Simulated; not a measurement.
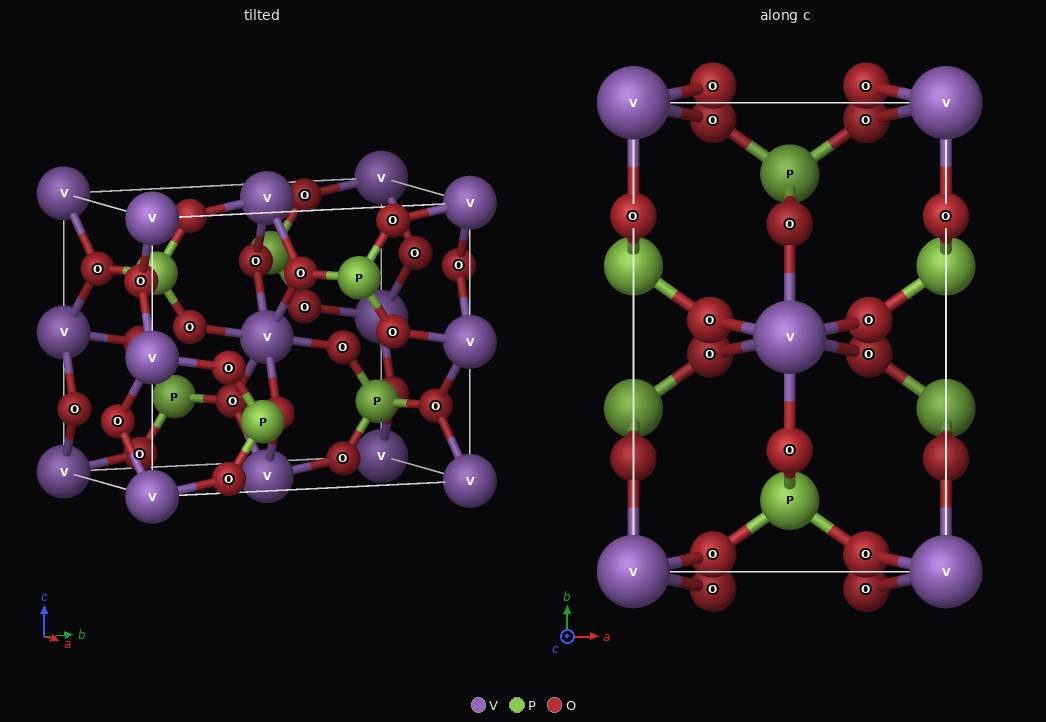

Drawn in the ball-and-stick manner and seen slightly off an axis and along the c axis. One conventional unit cell is outlined, and atoms on its boundary appear in each equivalent place.

### Which compound is drawn?

VPO4. The cell holds 4 V, 4 P, 16 O, counting shared atoms by their share.

### Lattice type?

Base-centred orthorhombic.

### What are the neighbours of V?

Six O in a distorted octahedral arrangement. Some metal-metal contacts may not be counted.

### What is P bonded to?

Each P has four O in a tetrahedral arrangement.

### Describe the bonded network.

The bonds build a three-dimensional framework.

Starting structure: a structure as deposited in the Crystallography Open Database. It is drawn as it came out of a relaxation with DFT PBE, scalar-relativistic, plane waves, PAW.

The PBE cell relaxation behind this (12 atoms in its input) took 2.5 min of wall time on one thread of Intel Xeon 6975P-C (Granite Rapids), with a peak memory of 1.1 GiB. The host was shared, and the program was a development build.
